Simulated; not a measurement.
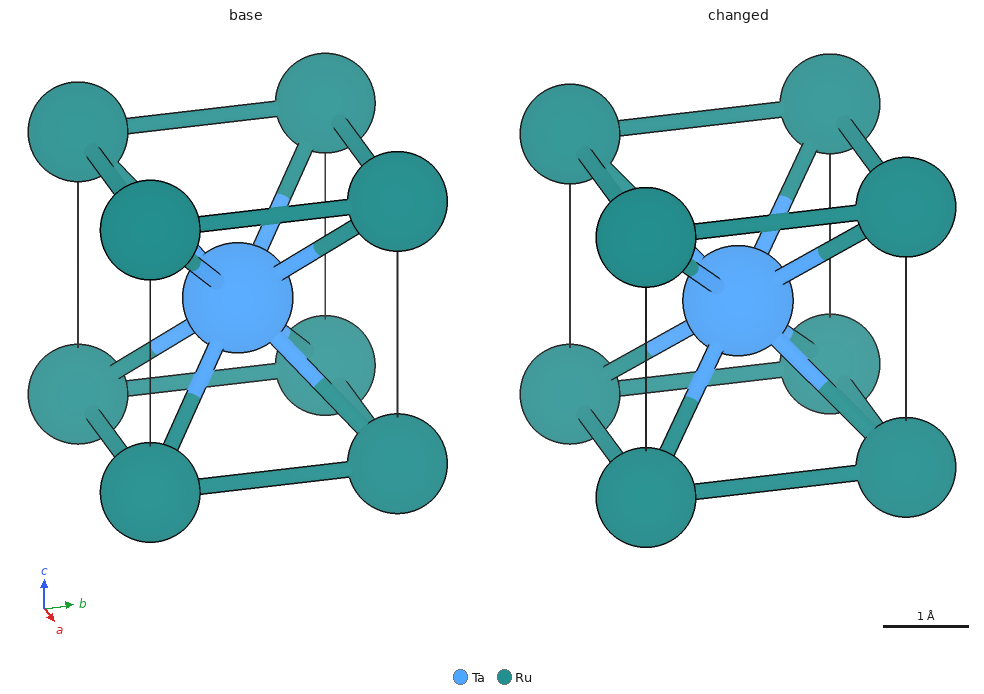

Left: a symmetric starting cell of TaRu. Right: the same structure after one change, at the same scale. A ball-and-stick model of the cell of the calculation, seen from a free direction.

All numbers below come from an electronic-structure code, DFT PBE, scalar-relativistic, plane waves, PAW. (plane-wave cutoff 420 eV; k-point mesh 14 × 14 × 12; occupations gaussian; smearing width 0.1 eV; no spin polarisation)

### Which change leads from the left to the right?

The cell is strained by −0.8 % along c and +5.2 % across it (volume +9.7 %), the atoms keeping their fractional coordinates. No relaxation follows. The starting cell wasn't computed here and needn't be at equilibrium, so pressure and forces aren't due to the change alone.

### What does the change do?

Near-neighbour distances before and after: Ta–Ta 3.053 → 3.211 Å, Ru–Ru 3.053 → 3.211 Å, Ru–Ta 2.744 → 2.824 Å. The space group stays P4/mmm (No. 123). The pressure is −17.0 GPa (not all of it need come from the change, since the unchanged cell can be under pressure at this level too). The principal stresses (compression positive) are −12.8 GPa along c and −19.1 GPa across it. All forces vanish by symmetry.

Time and hardware: the PBE single point behind this (2 atoms in its input) took 8.5 s of wall time on one thread (processor not recorded). Launch command: `dft run input.yaml --threads 1 --pin off --max-ram 1331MiB --backend cpu --events-out ev --progress --plain --runs-dir out`. The program was a development build.
